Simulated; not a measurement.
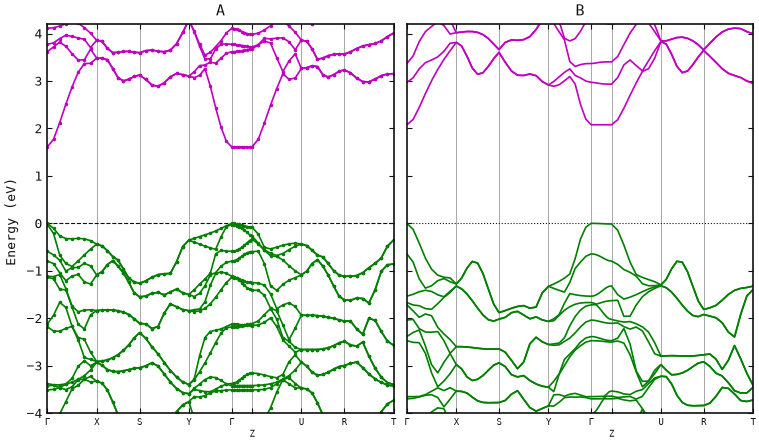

Band structures of two compounds with space group Pmmn and 6 atoms in the cell that differ in one element, each in its own cell. Zero is the valence-band top, or the Fermi level for a metal. DFT, PBE, PAW with the program's default frozen-core files, scalar-relativistic, no spin polarisation.

Which panel is which compound? They are ZrBrN and HfBrN.

A is ZrBrN; B is HfBrN. Gaps along the path: ZrBrN 1.61 eV (direct), at 21.4 Å³ per atom; HfBrN 2.08 eV (direct), at 21.1 Å³ per atom. Going from Zr to the heavier Hf widens the gap by 0.47 eV.

ZrBrN: the atoms aren't at rest in this cell (largest force 2.0 eV/Å), so the relaxed material can differ. HfBrN: the atoms aren't at rest in this cell (largest force 0.4 eV/Å), so the relaxed material can differ. Spin-orbit coupling is left out, which matters for Hf.

Of two timed runs behind this (inputs of 6 atoms), the shorter needed 58 s of wall time and the longer 60 s, on 2 threads (processor not recorded). The program was a development build.
